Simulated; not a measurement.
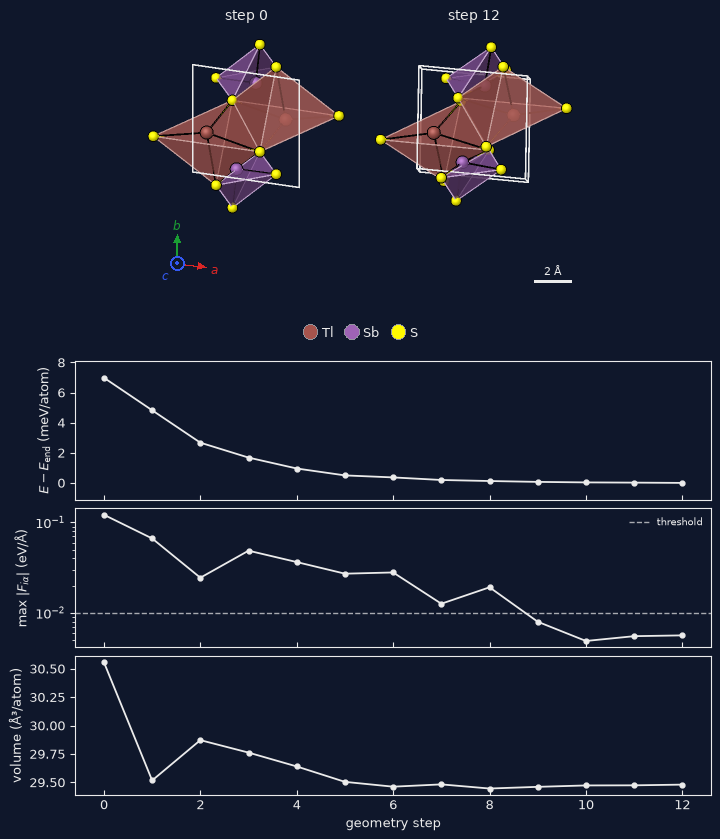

First and last geometry of a relaxation of a crystal of TlSbS2 (set up in P-1), with the history of the run. A polyhedral model of the cell of the calculation, seen along the c axis.

Method: DFT PBE+D3(BJ), scalar-relativistic, plane waves, PAW. (plane-wave cutoff 420 eV; k-point mesh 6 × 6 × 6; occupations gaussian; smearing width 0.02 eV; no spin polarisation; cell and atoms relaxed; force threshold 0.01 eV/Å; at most 80 steps)

Question: Read the history and describe the run.

Answer: The run was cut off at its time limit before it had confirmed the relaxation, so the last structure need not be the relaxed one. After 12 geometry steps the energy has fallen by 7.0 meV per atom. The largest force component goes from 0.12 to 0.0056 eV/Å. The pressure goes from −0.68 to 0.00 GPa. The largest moves relative to the cell, 0.16 Å, are those of S atoms. Largest moves by element: S 0.16 Å, Sb 0.15 Å, Tl 0.07 Å. The volume changes by −3.5 %, with a 6.351 → 6.356 Å (+0.1 %), b 6.477 → 6.317 Å (−2.5 %), c 7.030 → 6.966 Å (−0.9 %), α 66.0° → 62.4°, β 69.2° → 72.5°, γ 88.8° → 85.5°. Near-neighbour distances that change, for instance: S–Tl 3.260 → 3.184 Å, S–Sb 2.731 → 2.671 Å, S–Tl 3.259 → 3.284 Å, S–Tl 3.215 → 3.239 Å. Bond angles that change, for instance: S–Sb–S 177.5° → 173.2°, Sb–S–Sb 94.3° → 96.8°, S–Sb–S 85.7° → 83.2°. The space group stays P-1 (No. 2). Cost: 6.2 min on 2 threads of Intel(R) Xeon(R) Platinum 8375C CPU @ 2.90GHz (Ice Lake), with other jobs on the host, peak memory 1.2 GiB.
